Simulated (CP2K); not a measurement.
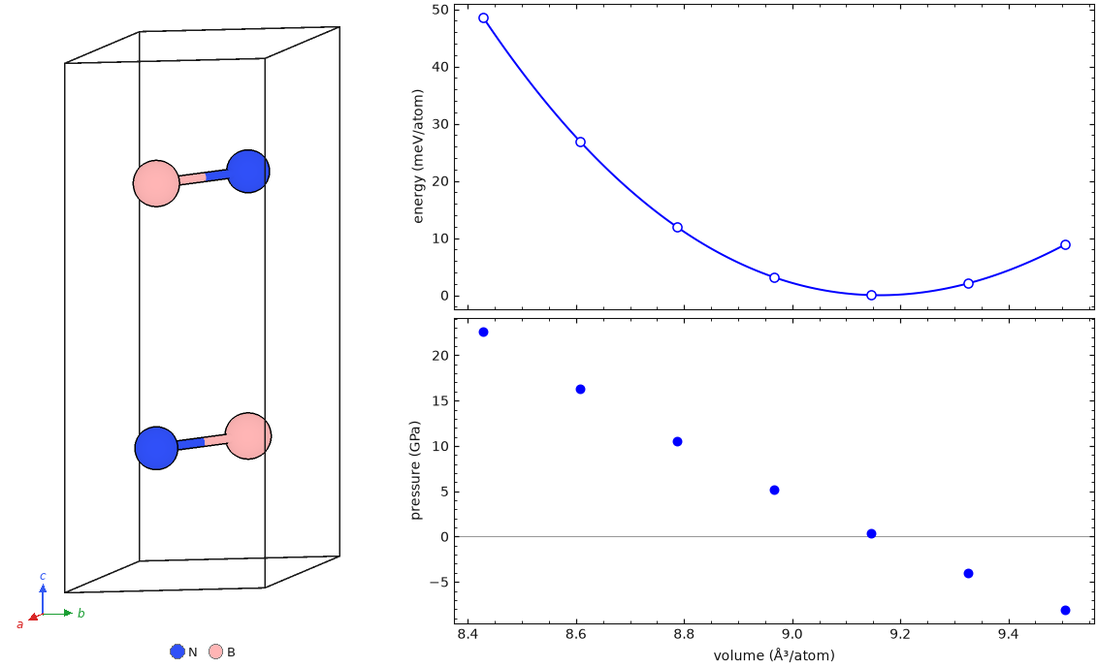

Energy and pressure against volume for BN, space group P6_3/mmc (No. 194). The conventional cell is drawn beside the plot.

A third-order Birch–Murnaghan fit gives V0 = 9.16 Å³/atom, B0 = 234 GPa and B′ = 3.5. The energy is 48.53 meV/atom at volume 8.4286 Å³/atom and 8.84 meV/atom at 9.5046 Å³/atom; the lowest computed point is at volume 9.1459 Å³/atom (0.01 meV/atom). The pressure falls from 22.58 GPa at volume 8.4286 Å³/atom to −8.04 GPa at 9.5046 Å³/atom, and changes sign near 9.16 Å³/atom.

Method: DFT in Gaussian orbitals with a plane-wave density, no spin polarisation; energies at scaled volumes of the given cell, shape and fractions fixed, counted from the fit's minimum, third-order Birch-Murnaghan fit (CP2K 2026.2). Level: PBE.

k mesh 12×12×4; occupations Fermi–Dirac; smearing width 0.05 eV; potentials GTH PBE with UZH TZVP basis; density cutoff 6123 eV; program settings ngrids 5, basis sets N TZVP-MOLOPT-PBE-GTH-q5, basis sets B TZVP-MOLOPT-PBE-GTH-q3, cutoff ry 450 Ry, rel cutoff ry 60 Ry.

Structure:
```yaml
crystal:
  lattice:
    - [2.49824, 0.00000, 0.00000]
    - [-1.24912, 2.16354, 0.00000]
    - [0.00000, 0.00000, 6.63570]
  atoms:
    - { symbol: N, position: [0.66667, 0.33333, 0.25000] }
    - { symbol: N, position: [0.33333, 0.66667, 0.75000] }
    - { symbol: B, position: [0.66667, 0.33333, 0.75000] }
    - { symbol: B, position: [0.33333, 0.66667, 0.25000] }
```

Limits of the calculation: shape and atomic fractions are frozen while scaling, which makes layered, chain and framework solids too stiff.

Time and hardware: the PBE equation of state behind this (4 atoms in its input) took 4.3 min on 2 threads of Intel Xeon Platinum 8488C (Sapphire Rapids). The host was shared with other jobs.
